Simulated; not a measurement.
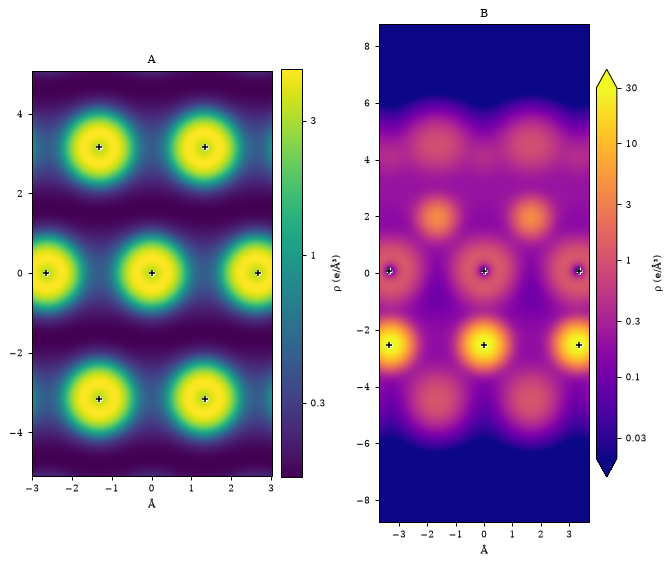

The valence electron density of 2 systems, each on a plane through atoms (crosses mark nuclei in the plane).

All numbers below come from DFT PBEsol, scalar-relativistic, plane waves, PAW.

System 1: HfS (slab), the (010) plane of the calculation cell, a cut from vacuum to vacuum. 

```xyz
10
Lattice="3.3584 0.0000 0.0000 -1.6792 4.4800 0.0000 0.0000 0.0000 24.2175" Properties=species:S:1:pos:R:3 pbc="T T T"
Hf    1.6789    1.9582    7.6392
S     0.0000    0.0073    7.7406
Hf    0.0000    3.7902    9.6713
S     1.6793    1.8537   10.1118
Hf    0.0000    1.1839   11.9317
S     0.0000    3.7328   12.2916
Hf    1.6793    3.0704   14.1706
S     0.0002    1.1208   14.5029
Hf    1.6792    0.3922   16.2592
S     1.6792    3.0311   16.7687
```

System 2: Ta, the (011̄) plane of the conventional cell. Space group R-3m; computed pressure about 8 GPa in this cell; computed without spin polarisation.

```
Ta
1.0
     1.88167    0.00000   -1.88167
    -1.88167    1.88167    0.00000
     5.30630    5.30630    5.30630
Ta
3
Cartesian
  0.0000 0.0000 0.0000
  2.3960 2.3960 0.5143
  2.9103 4.7920 2.9103
```

**Which map belongs to which system?**

Panel A is system 2, Ta: the plane holds Ta. Ta–Ta (2.66 Å): the density is about 0.44 e/Å³ at the midpoint. Panel B is system 1, HfS: the plane holds Hf and S.

Wall time of the runs: PBEsol single point, 18 s on one thread of Arm Neoverse V1; PBEsol relaxation (10 atoms), 24 min on one thread of Intel Xeon at 2.7 GHz. Launch command: `dft run input.yaml --threads 1 --pin off --max-ram 2560MiB --backend cpu --events-out ev --progress --plain --runs-dir out`. Each time covers all that its run computed. The hosts were shared with other jobs. The program was a development build.
